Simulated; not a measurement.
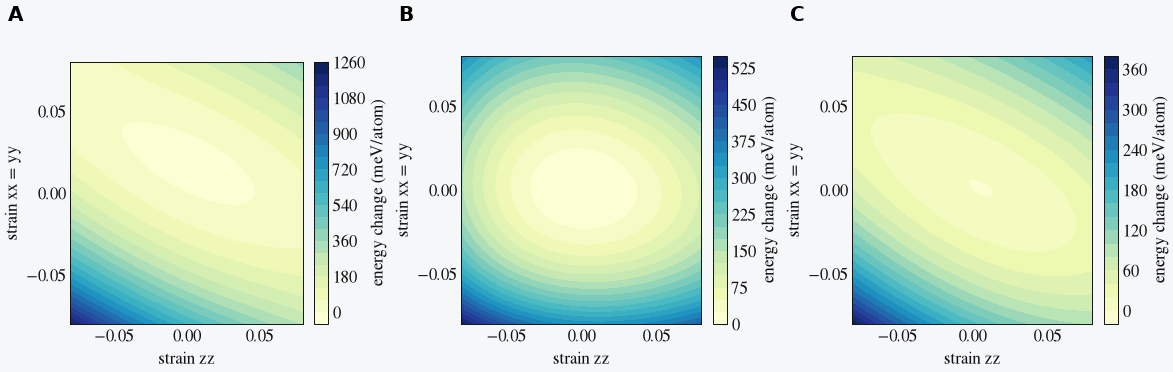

Each panel shows the map of the energy change over strain zz and strain xx = yy for one of these solids: NbRu, P4/mmm (No. 123), 15.2 Å³/atom; SiC, P6_3mc (No. 186), 10.3 Å³/atom; ZrH, P4_2/mmc (No. 131), 13.0 Å³/atom.

Method: biaxial strain in the xy plane and strain along z of a crystal, fractional coordinates fixed, by plane-wave density functional theory with PAW datasets, free energies less that of the undisturbed cell, pressure positive in compression. Level: r2SCAN, no spin polarisation.

Q: Match the panels to the solids.

A: A is NbRu (energy change from −5 meV/atom to 1217 meV/atom); B is SiC (energy change from 0 meV/atom to 536 meV/atom); C is ZrH (energy change from 0 meV/atom to 375 meV/atom).

For NbRu, limits of the calculation: reference crystal is not relaxed.

For ZrH, limits of the calculation: reference crystal is not relaxed.

Timing: 75 of the runs behind this (r2SCAN single point; inputs of 2 to 4 atoms) took 2.4 to 40 s of wall time each (median 15 s), on 1 to 2 threads of various AMD EPYC, Arm Neoverse and Intel Xeon processors. The hosts were shared, and the program was a development build.
